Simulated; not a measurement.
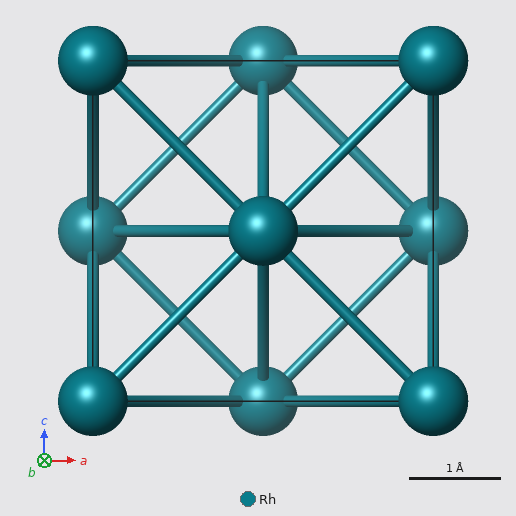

The crystal in a ball-and-stick representation, seen along the b axis. The conventional unit cell is drawn as a box.

Cell constants: a = 3.78 Å, b = 3.78 Å, c = 3.78 Å, α = 90.00°, β = 90.00°, γ = 90.00°.

The bonds drawn are Rh–Rh up to 2.99 Å (cut-off distances).

The composition is Rh.

Give the crystal system and centring.

Face-centred cubic.

In how many dimensions do the bonds extend?

The bonds build a three-dimensional framework.

The starting point was a structure as deposited in the Crystallography Open Database. The cell was then strained or its atoms displaced on purpose. The atoms were relaxed in a fixed cell with DFT PBEsol, scalar-relativistic, plane waves, PAW.

The PBEsol relaxation behind this (4 atoms in its input) needed 4.2 min on one thread of Intel Xeon 6975P-C (Granite Rapids), with a peak memory of 1 GiB. The host was shared, so the time is rough. The program was a development build.
